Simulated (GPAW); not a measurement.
# MgSe (Fm-3m) in GPAW: further runs, part 2 of 2

GPAW 26.7.0. The steps go on from the part before.

## Step 4: Single point, PBEsol

run.py reads:

```python
from ase import Atoms
from ase.dft.bandgap import bandgap
from ase.io import write
from ase.units import GPa
from gpaw import GPAW, PW, setup_paths

setup_paths.insert(0, '.')

atoms = Atoms(['Se', 'Mg'],
              cell=[[0.0, 2.7255, 2.7255],
                    [2.7255, 0.0, 2.7255],
                    [2.7255, 2.7255, 0.0]],
              scaled_positions=[[0.5, 0.5, 0.5],
                                [0.0, 0.0, 0.0]],
              pbc=True)

calc = GPAW(mode=PW(800),
            xc='PBEsol',
            kpts={'size': (8, 8, 8), 'gamma': True},
            occupations={'name': 'methfessel-paxton', 'order': 0, 'width': 0.02},
            nbands=16,
            convergence={'density': 1e-05, 'energy': 1e-05},
            maxiter=150,
            txt='gpaw.txt')
atoms.calc = calc
energy = atoms.get_potential_energy()
forces = atoms.get_forces()
stress = atoms.get_stress()
calc.write('gs.gpw')
write('result.traj', atoms)
print(f'Energy: {energy:.6f} eV')
print('Forces (eV/A):')
print(forces.round(4))
print('Stress (GPa):', (stress / GPa).round(3))
print('Fermi level:', round(calc.get_fermi_level(), 4), 'eV')
print(f'Gap: {bandgap(calc)[0]:.4f} eV, direct: {bandgap(calc, direct=True)[0]:.4f} eV')
```

Potentials or basis: PAW data sets generated in the run's folder for this functional, pw.

Launch:

```sh
$ gpaw-setup -f PBEsol Mg Se
$ OMP_NUM_THREADS=1 python run.py
```

gpaw.txt:

```text
__  _  _
 | _ |_)|_||  |
 |__||  | ||/\| - 26.7.0

Input parameters:
  mode=PW(ecut=800.0),
  convergence={'density': 1e-05, 'energy': 1e-05},
  kpts=MonkhorstPack(size=(8, 8, 8), gamma=True),
  maxiter=150,
  nbands=16,
  occupations=Occupations(name='methfessel-paxton', order=0, width=0.02),
  xc=XC(name='PBEsol')

Diagonalizing LCAO Hamiltonian
Converting LCAO to pw mode

                Se

       Mg

Atoms  # Å, Bohr magnetons
|   | symbol |        x |        y |        z |    initial magnetic moments |
|---|--------|----------|----------|----------|-----------------------------|
| 0 |     Se | 2.725500 | 2.725500 | 2.725500 | ( 0.0000,  0.0000,  0.0000) |
| 1 |     Mg | 0.000000 | 0.000000 | 0.000000 | ( 0.0000,  0.0000,  0.0000) |

Unit cell  # Å
| periodic |        x |        y |        z |  lengths |    angles |
|----------|----------|----------|----------|----------|-----------|
|      yes | 0.000000 | 2.725500 | 2.725500 | 3.854439 | 60.000000 |
|      yes | 2.725500 | 0.000000 | 2.725500 | 3.854439 | 60.000000 |
[... 204 lines left out ...]
  Coulomb:          -7.942598
  Zero:             -0.058624
  External:          0.000000
  Xc:               -9.707867
  Entropy:           0.000000
  Spinorbit:         0.000000
  ----------------------------
  Free energy:      -8.205008
  Extrapolated:     -8.205008

dipole moment: (-7.827399, -7.827399, -7.827399)  # |e|*Ang

Fermi level: 5.759
Eigenvalues  # (at kpt = [0.000, 0.000, 0.000])
| band index |      eig [eV] | occ [0-2] |
|------------|---------------|-----------|
|          0 |       -70.227 |     2.000 |
|          1 |       -37.198 |     2.000 |
|          2 |       -37.198 |     2.000 |
|          3 |       -37.198 |     2.000 |
|          4 |        -8.091 |     2.000 |
|          5 |         4.870 |     2.000 |
[... 8 lines left out ...]
|         14 |        15.686 |     0.000 |
|         15 |        16.093 |     0.000 |

Gap: 1.778 eV
Transition (v -> c):
  (s=0, k=0, n=7, [0.00, 0.00, 0.00]) -> (s=0, k=24, n=8, [0.50, 0.50, 0.00])
Direct/indirect transitions are different
Direct gap: 2.515 eV
Transition at: (s=0, k=0, n=7, [0.00, 0.00, 0.00])

Forces  # eV/Ang
|        x |       y |        z |
|----------|---------|----------|
| -0.00000 | 0.00000 |  0.00000 |  # Se   0
|  0.00000 | 0.00000 | -0.00000 |  # Mg   1

Stress tensor  # eV/Ang^3
|         x |         y |         z |
|-----------|-----------|-----------|
| -0.000007 | -0.000000 |  0.000000 |
| -0.000000 | -0.000007 |  0.000000 |
|  0.000000 |  0.000000 | -0.000007 |

# Writing to gs.gpw (mode='')
```

stdout:

```text
Energy: -8.205008 eV
Forces (eV/A):
[[-0.  0.  0.]
 [ 0.  0. -0.]]
Stress (GPa): [-0.001 -0.001 -0.001  0.     0.    -0.   ]
Fermi level: 5.7591 eV
Gap: 1.7784 eV, direct: 2.5153 eV
```

Wall time 22 s (1 thread of Arm Neoverse V1, shared host); peak memory 0.17 GiB.

Results:

```
Free energy            : -8.2050 eV
Pressure               : 0.0 GPa
Band gap on the k mesh : 1.78 eV, indirect (least direct gap 2.52 eV)
```

Levels at points of the mesh, in eV from the valence-band top:
```csv
k point,band 4,band 5,band 6,band 7,band 8,band 9,band 10,band 11,band 12
"(0.00, 0.00, 0.00)",-42.07,-12.96,0.00,0.00,0.00,2.52,7.35,7.35,7.35
"(0.50, 0.50, 0.00)",-42.07,-11.51,-4.31,-1.80,-1.80,1.78,3.85,11.64,12.14
"(0.50, 0.50, 0.50)",-42.07,-11.83,-4.99,-0.59,-0.59,3.71,6.06,6.06,8.65
```

## Step 5: Electrostatic potential, revPBE (volume scaled by 1.25)

run.py reads:

```python
from ase.dft.bandgap import bandgap
from ase.io import read, write
from ase.units import Bohr, GPa
from gpaw import GPAW, PW
from gpaw.elf import elf_from_dft_calculation

atoms = read('POSCAR')

calc = GPAW(mode=PW(800),
            xc='revPBE',
            kpts={'size': (5, 5, 5), 'gamma': True},
            occupations={'name': 'fermi-dirac', 'width': 0.02},
            nbands=52,
            convergence={'density': 1e-05, 'energy': 1e-05},
            maxiter=150,
            txt='gpaw.txt')
atoms.calc = calc
energy = atoms.get_potential_energy()
forces = atoms.get_forces()
stress = atoms.get_stress()
calc.write('gs.gpw')
write('result.traj', atoms)
print(f'Energy: {energy:.6f} eV')
print('Forces (eV/A):')
print(forces.round(4))
print('Stress (GPa):', (stress / GPa).round(3))
print('Fermi level:', round(calc.get_fermi_level(), 4), 'eV')
print(f'Gap: {bandgap(calc)[0]:.4f} eV, direct: {bandgap(calc, direct=True)[0]:.4f} eV')

# fields on the real-space grid
write('density.cube', atoms, data=calc.get_pseudo_density() * Bohr**3)
write('potential.cube', atoms, data=calc.get_electrostatic_potential())
write('elf.cube', atoms, data=elf_from_dft_calculation(calc).data)
```

POSCAR reads:

```
MgSe
1.0
    5.8719117500      0.0000000000      0.0000000000
    0.0000000000      5.8719117500      0.0000000000
    0.0000000000      0.0000000000      5.8719117500
Se Mg
4 4
Direct
    0.5000000000      0.0000000000      0.0000000000
    0.0000000000      0.5000000000      0.0000000000
    0.0000000000      0.0000000000      0.5000000000
    0.5000000000      0.5000000000      0.5000000000
    0.0000000000      0.0000000000      0.0000000000
    0.0000000000      0.5000000000      0.5000000000
    0.5000000000      0.0000000000      0.5000000000
    0.5000000000      0.5000000000      0.0000000000
```

Potentials or basis: the program's PAW data sets (release 1.2.1) made for this functional, pw.

Launch:

```sh
$ OMP_NUM_THREADS=1 python run.py
```

It took 1.8 min on 1 thread of Arm Neoverse V1, shared host; peak memory 0.37 GiB.

It converged, with:

```
Free energy            : -27.6733 eV
Pressure               : -6.9 GPa
Band gap on the k mesh : 1.47 eV
```

Levels at points of the mesh, in eV from the valence-band top:
| k point | band 29 | band 30 | band 31 | band 32 | band 33 | band 34 | band 35 | band 36 |
| --- | --- | --- | --- | --- | --- | --- | --- | --- |
| (0.00, 0.00, 0.00) | -1.30 | 0.00 | 0.00 | 0.00 | 1.47 | 1.55 | 1.55 | 1.55 |

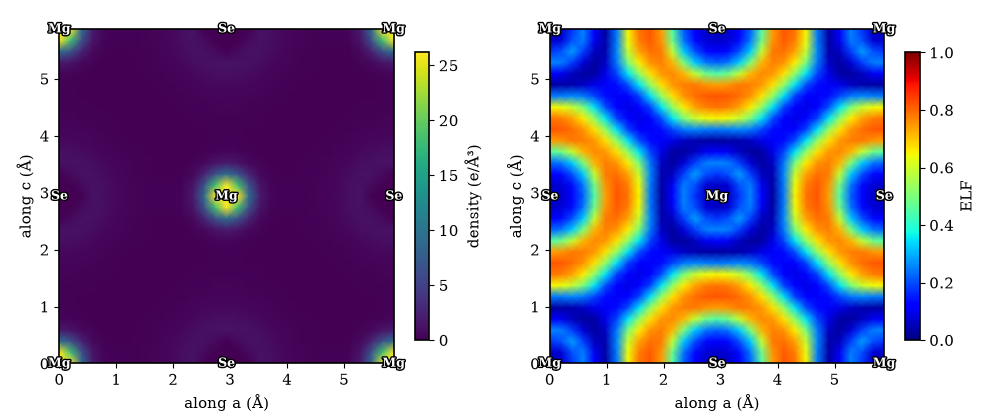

Density (left) and ELF (right) in the ac plane at y = 0.000 (fractional), which holds Se and Mg. Only atoms in the plane are labelled; the density scale stops at 26.17 e/Å³. Both are smooth PAW fields of the valence electrons: close to the nuclei they are not physical.

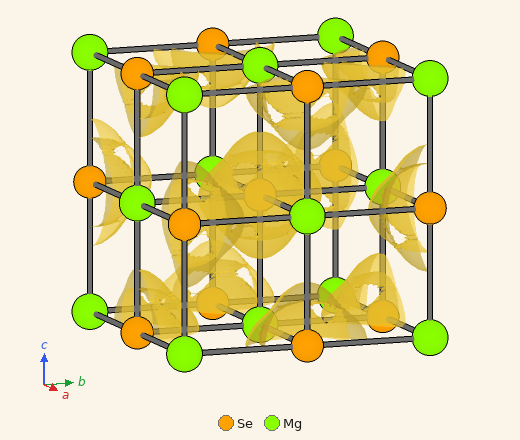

Surface of ELF = 0.76, just under the lower of the main maxima, in one cell; it is cut at the cell's faces.

The highest ELF values outside the cores: 0.82 on the Se–Mg line, 1.2 Å from Se.

Caveat: an odd mesh through Γ misses points on the zone boundary, where band edges often lie.

## Step 6: Summary

```tsv
task	level	potentials or basis	cell	k mesh	smearing	gap on the mesh (eV)	pressure (GPa)
single point	PBEsol	PAW data sets generated in the run's folder for this functional, pw	as given	8 × 8 × 8	gaussian 0.1 eV	1.78	0.0
single point	PBE	GPAW PAW data sets (gpaw-data 1.2.1), pw	as given	8 × 8 × 8	gaussian 0.1 eV	1.82	2.0
single point	PBEsol	PAW data sets generated in the run's folder for this functional, pw	as given	8 × 8 × 8	gaussian 0.02 eV	1.78	0.0
electrostatic potential	revPBE	the program's PAW data sets (release 1.2.1) made for this functional, pw	volume scaled by 1.25	5 × 5 × 5	fermi-dirac 0.02 eV	1.47	-6.9
```

Alike in all rows: no spin polarisation; cutoff (eV) 800.

Caveats: an odd mesh through Γ misses points on the zone boundary, where band edges often lie (some runs).

Absolute energies hang on the potentials; compare differences alone.
